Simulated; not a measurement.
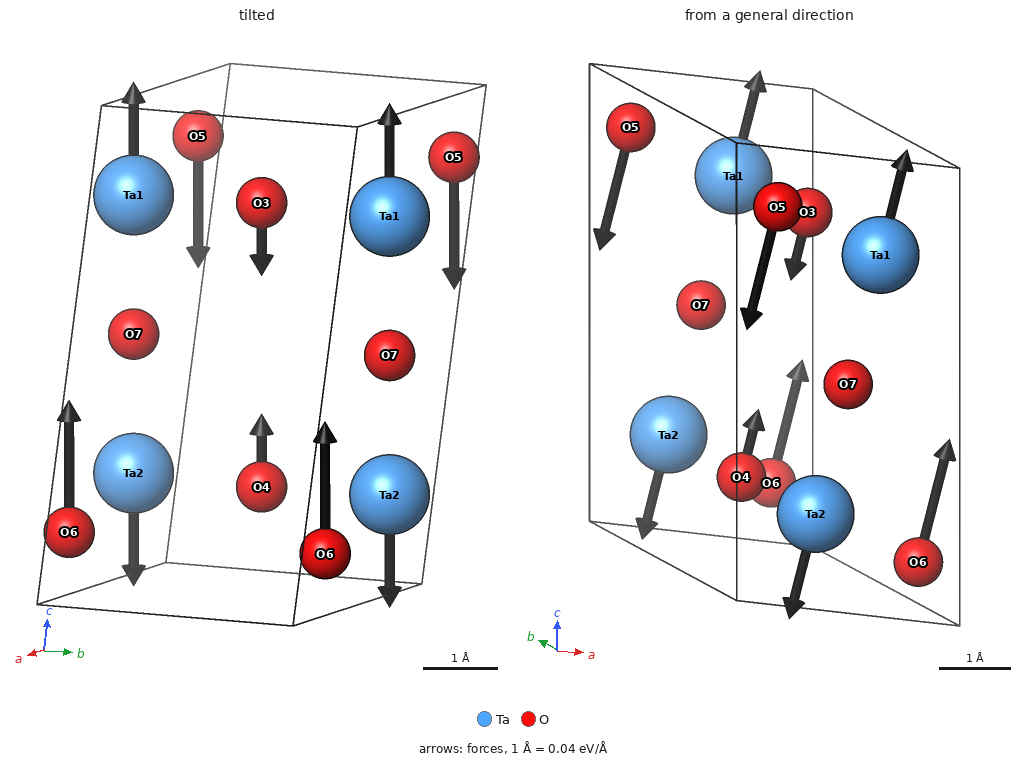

The structure above is drawn in spheres-only style and viewed slightly off an axis and from a general direction. Lines trace the edges of the simulation cell. The arrows are the computed forces on the atoms.

System: Ta$_{2}$O$_{5}$. Run with DFT, PBE, plane waves, PAW and these settings: wavefunction cutoff 420 eV, 8×6×8 k-mesh, Fermi-Dirac smearing of 0.02 eV, no spin polarisation.

**Is the structure at rest?**

No. The atoms still feel forces of up to about 0.06 eV/Å, above a usual threshold of 0.01 to 0.03 eV/Å.

**Name the atom under the greatest force.**

O5 and O6, about 0.06 eV/Å.

The cell started as a structure listed in the Materials Project. The cell was then strained or its atoms displaced on purpose. It was the input of a calculation with the program.

Time and hardware: the PBE single point behind this (7 atoms in its input) took 11 s on 2 threads of AMD EPYC 7R13 (Zen 3), with a peak memory of 0.71 GiB. The host was shared with other jobs. The program was a development build.
